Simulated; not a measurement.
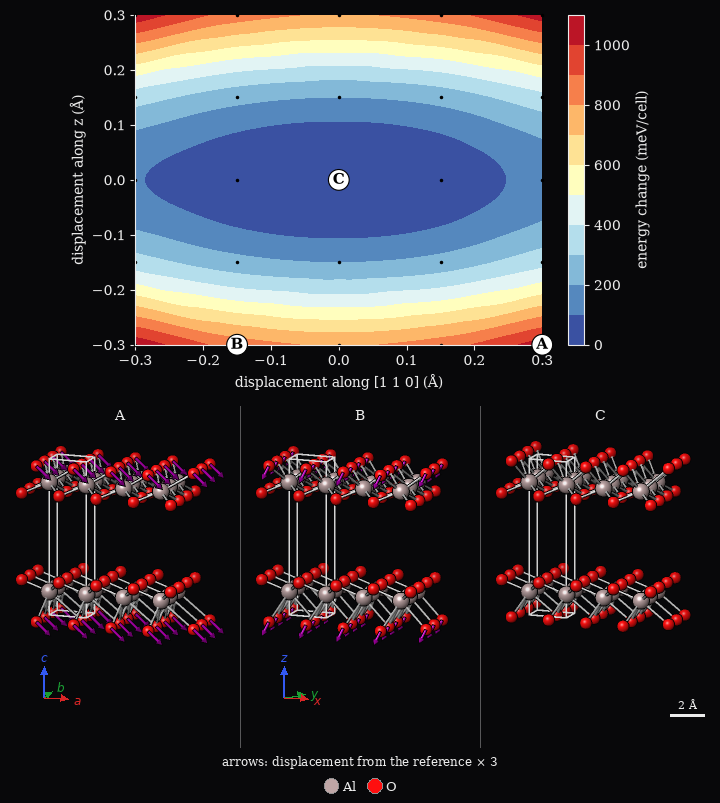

Crystalline Al₂O₃ (P-6m2): an O atom (one in each cell of 5 atoms) is moved over the plane of the Cartesian directions [1 1 0] and z, all else fixed. The map is interpolated between the computed points (dots). The lettered frames are marked on it. A ball-and-stick model of the cell of the calculation, repeated 3 × 2 × 1 with one cell outlined, seen nearly along the normal of the scanned plane. Purple arrows: displacements from the reference.

The calculation used an electronic-structure code, DFT r2SCAN, scalar-relativistic, plane waves, PAW. Set-up: plane-wave cutoff 500 eV; k-point mesh 12 × 12 × 4; occupations gaussian; smearing width 0.05 eV; no spin polarisation. Energies (free energies at the smearing named) are counted from the cell as listed in its source, which wasn't relaxed.

Question: Describe the energy landscape.

Answer: In pairs of (displacement along [1 1 0] (Å); displacement along z (Å)): the lowest computed point lies at (0.00, 0.00) (0 meV/cell), the highest at (−0.30, −0.30), (−0.30, 0.30) (1066 meV/cell).  Over the ranges scanned the energy rises more along the second axis, the displacement along z. The frames lie at A (0.30, −0.30): 1049 meV/cell, B (−0.15, −0.30): 855 meV/cell, C (0.00, 0.00): 0 meV/cell.

The computed points:

Rows: displacement along [1 1 0] (Å); columns: displacement along z (Å); values in meV/cell.

```tsv
	−0.30	−0.15	0.00	0.15	0.30
−0.30	1066	347	107	347	1066
−0.15	855	237	29	237	855
0.00	787	198	0	198	787
0.15	854	240	33	240	854
0.30	1049	368	139	368	1049
```

Limits of the set-up: layers or molecules are held without a dispersion correction, so any spacing between them is unreliable.

Cost: 15 of the runs behind this (r2SCAN single point; inputs of 5 atoms) took 8.6 to 48 s of wall time each (median 32 s), on one thread of Intel Xeon 6975P-C (Granite Rapids) or virtual AMD Turin (Zen 5). Launch command: `dft run input.yaml --threads 1 --pin off --max-ram 2560MiB --backend cpu --events-out ev --progress --plain --runs-dir out`. The hosts were shared, so the times are rough. The program was a development build.
